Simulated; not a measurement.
System: Mo, space group P6/mmm (No. 191).

The given structure:
```xyz
1
Lattice="2.7355 0.0000 0.0000 -1.3678 2.3690 0.0000 0.0000 0.0000 2.5552" Properties=species:S:1:pos:R:3 pbc="T T T"
Mo    0.0000    0.0000    1.2776
```

Method: biaxial strain in the xy plane and strain along z of a crystal, fractional coordinates fixed, by plane-wave density functional theory with PAW datasets, free energies less that of the undisturbed cell. Level: r2SCAN, no spin polarisation.

```csv
setting,value
wave cutoff,500 eV
k mesh,18×18×18
occupations,Gaussian
smearing width,0.15 eV
k shift,"(0, 0, 0) (mesh steps)"
start,as given
```

Predict the map of the energy change over strain zz and strain xx = yy. The grid: strain zz −0.03, −0.015, 0, 0.015, 0.03 ; strain xx = yy −0.03, −0.015, 0, 0.015, 0.03.

At the origin the energy is lower than all eight neighbouring grid points, so a minimum lies at or close to the given structure. The energy change is least, 0 meV/atom, at strain zz of 0 and strain xx = yy of 0 (and at symmetry-related or equal points), and largest, 107 meV/atom, at strain zz of −0.03 and strain xx = yy of −0.03. Near the origin the softest direction lies along strain zz, turned by about 14° so that strain xx = yy takes the opposite sign; the curvature across the valley is 3.0 times that along it.

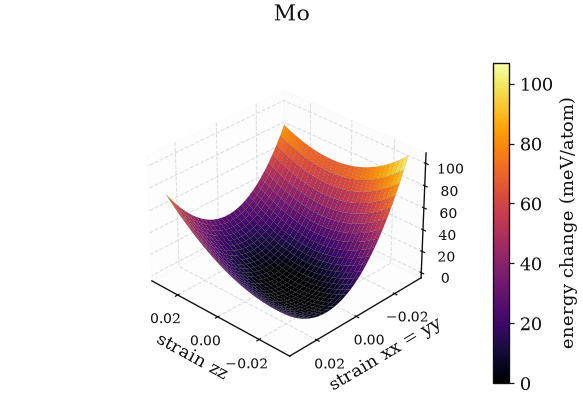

Keep in mind: reference crystal is not relaxed.

Cost: 25 of the runs behind this (r2SCAN single point) needed 7.2 to 19 s of wall time each (median 13 s), on one thread of AMD EPYC 7R43 (Zen 3). Launch command: `dft run input.yaml --threads 1 --pin off --max-ram 2560MiB --backend cpu --events-out ev --progress --plain --runs-dir out`. The hosts were shared, and the program was a development build.
